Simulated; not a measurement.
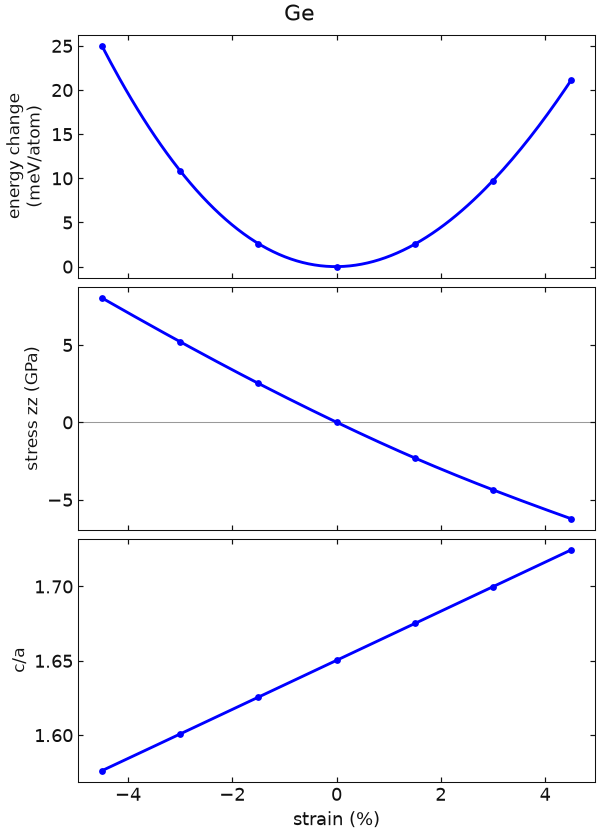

Plotted: energy change, stress zz and c/a against strain for Ge, space group P6_3/mmc (No. 194).

Cell as given: a = 3.997 Å, b = 3.997 Å, c = 6.596 Å, α = 90.00°, β = 90.00°, γ = 120.00°; 4 atoms.

Computed with an electronic-structure code: energy, stress and cell of a relaxed crystal along a series of strains, atoms and what the cell freedom names relaxed within the symmetry; stress is positive in compression; plane waves with PAW datasets, Γ-centred k mesh; energies extrapolated to zero smearing. Level: PBEsol, no spin polarisation.

- wave cutoff: 420 eV
- k mesh: 18×18×8
- occupations: Gaussian
- smearing width: 0.1 eV
- strain kind: stretch along c with a and b held
- cell freedom: cell held, only c stretched

Give the values behind the plot as a table.

```json
{"strain (%)": "-4.5", "energy change (meV/atom)": "25.01", "stress zz (GPa)": "8.04", "c/a": "1.5761"}
{"strain (%)": "-3.0", "energy change (meV/atom)": "10.86", "stress zz (GPa)": "5.21", "c/a": "1.6008"}
{"strain (%)": "-1.5", "energy change (meV/atom)": "2.61", "stress zz (GPa)": "2.52", "c/a": "1.6256"}
{"strain (%)": "0.0", "energy change (meV/atom)": "0.00", "stress zz (GPa)": "0.01", "c/a": "1.6503"}
{"strain (%)": "1.5", "energy change (meV/atom)": "2.54", "stress zz (GPa)": "-2.30", "c/a": "1.6751"}
{"strain (%)": "3.0", "energy change (meV/atom)": "9.74", "stress zz (GPa)": "-4.36", "c/a": "1.6999"}
{"strain (%)": "4.5", "energy change (meV/atom)": "21.12", "stress zz (GPa)": "-6.23", "c/a": "1.7246"}
```

Caveats: the gap is small or closes, and spin-orbit coupling could change it.

Wall-clock times with 4 atoms in the input: PBEsol single point, 22 s on one thread of Intel Xeon Platinum 8488C (Sapphire Rapids); PBEsol relaxation (6 runs), 34 to 41 s each on one thread of Intel Xeon 6975P-C (Granite Rapids). Launch command: `dft run input.yaml --threads 1 --pin off --max-ram 2560MiB --backend cpu --events-out ev --progress --plain --runs-dir out`. The times give a sense of scale, and aren't a controlled comparison. The hosts were shared, and the program was a development build.
